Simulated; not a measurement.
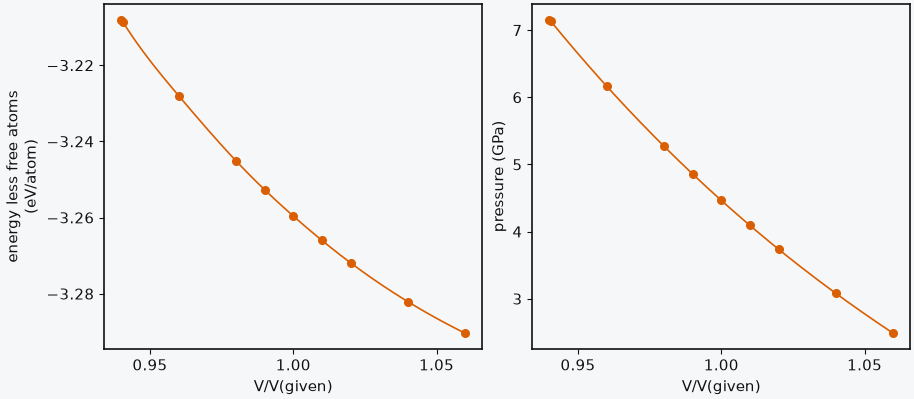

Computed with an electronic-structure code: periodic Kohn-Sham DFT of a crystal at fixed atoms, scaled to the stated factor times the given cell; pressure positive in compression, energy less spherical unpolarised free atoms. Level: PBE.

```tsv
setting	value
method	all-electron LAPW
relativity	scalar
k mesh	7×7×7
occupations	Fermi–Dirac
smearing width	0.02 eV
basis error target	0.5 (meV/atom)
nucleus	Gaussian
```

Cell as given: a = 3.634 Å, b = 3.634 Å, c = 3.634 Å, α = 90.00°, β = 90.00°, γ = 90.00°; 2 atoms.

Figure. Energy less free atoms and pressure against V/V(given) for KCl, space group Pm-3m (No. 221).

V(given) is 24.00 Å³/atom.

The energy less free atoms falls from −3.2080 eV/atom at V/V(given) 0.9400 to −3.2904 eV/atom at 1.0600. The pressure falls from 7.158 GPa at V/V(given) 0.9400 to 2.485 GPa at 1.0600.

Caveats: the volumes run don't bracket the minimum of the energy, so any equilibrium value is extrapolated.

One of the inputs:
```
crystal:
  lattice:
    - [3.634, 0.0, 0.0]
    - [0.0, 3.634, 0.0]
    - [0.0, 0.0, 3.634]
  atoms:
    - { symbol: K, position: [0.0, 0.0, 0.0] }
    - { symbol: Cl, position: [0.5, 0.5, 0.5] }
kpoints:
  mp_grid: { grid: [7, 7, 7] }
  band_path:
    path:
      - [0.0, 0.0, 0.0]
      - [0.0, 0.5, 0.0]
      - [0.5, 0.5, 0.0]
      - [0.0, 0.0, 0.0]
      - [0.5, 0.5, 0.5]
      - [0.0, 0.5, 0.0]
      - [0.5, 0.5, 0.5]
      - [0.5, 0.5, 0.0]
    npoints: 14
scf:
  occupations: { method: fermi_dirac, width: 0.02 }
hamiltonian:
  xc: pbe
  pseudopotentials: { kind: all_electron, lapw: { basis_error: 0.0005 } }
output:
  forces: true
  stress: true
  eigenvalues: true
  fatbands: true
  populations: true
  dos: { projected: true, de: 0.2, e_range: [-14, 8] }
```

Command:
```bash
dft run input.yaml --threads 1 --pin off --max-ram 3072MiB --backend cpu --events-out ev --progress --plain --runs-dir out
```

Timing: 10 timed runs behind this (inputs of 2 atoms) took 2.5 to 9 s of wall time each (median 3.9 s), on one thread of Arm Neoverse V2. The hosts were shared with other jobs. The program was a development build.
